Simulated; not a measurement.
System: Ge.

```
Ge
1.0
     4.07599    0.00000    0.00000
    -2.03799    3.52991    0.00000
     0.00000    0.00000    6.72881
Ge
4
Direct
  0.33333 0.66667 0.93710
  0.66667 0.33333 0.43710
  0.33333 0.66667 0.56290
  0.66667 0.33333 0.06290
```

Space group P6₃/mmc; a cell that goes back to a database of computed crystals (as listed there, or changed since), not necessarily the ambient phase; computed pressure about −4 GPa in this cell.

Method: Kohn-Sham DFT of a periodic cell, r2SCAN, built-in PAW.

Question: What can the converged valence pseudo-density and electron localisation function tell about the bonding?

Answer: Ge–Ge (2.52 Å): the density is about 0.45 e/Å³ at the midpoint; the ELF peaks at about 0.80 between the atoms, as expected for localised, covalent bonding.

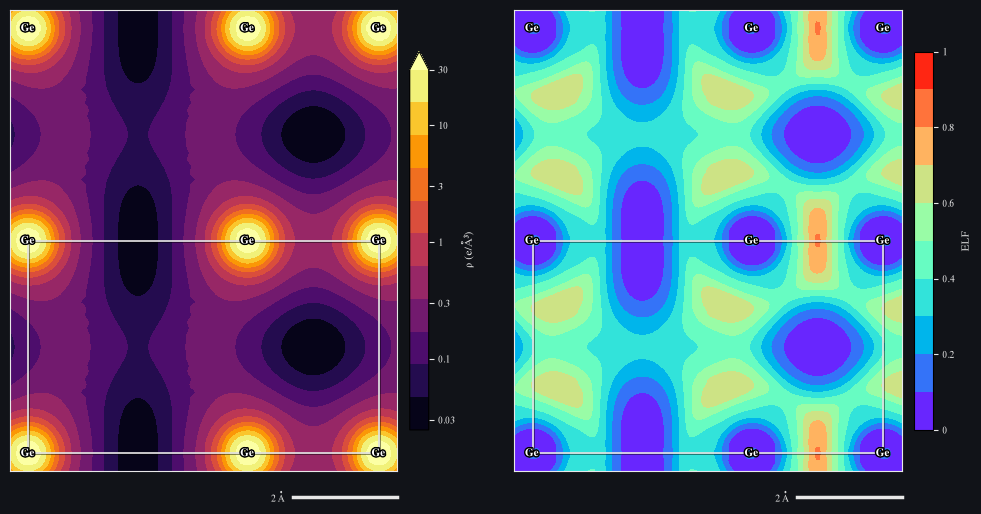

Computed valence pseudo-density and electron localisation function on the (11̄0) plane of the conventional cell, in this order. 

The r2SCAN single point behind this (4 atoms in its input) took 13 s of wall time on 2 threads of Intel Xeon at 2.5 GHz (Skylake/Cascade Lake), with a peak memory of 0.62 GiB. The host was shared with other jobs. The program was a development build.
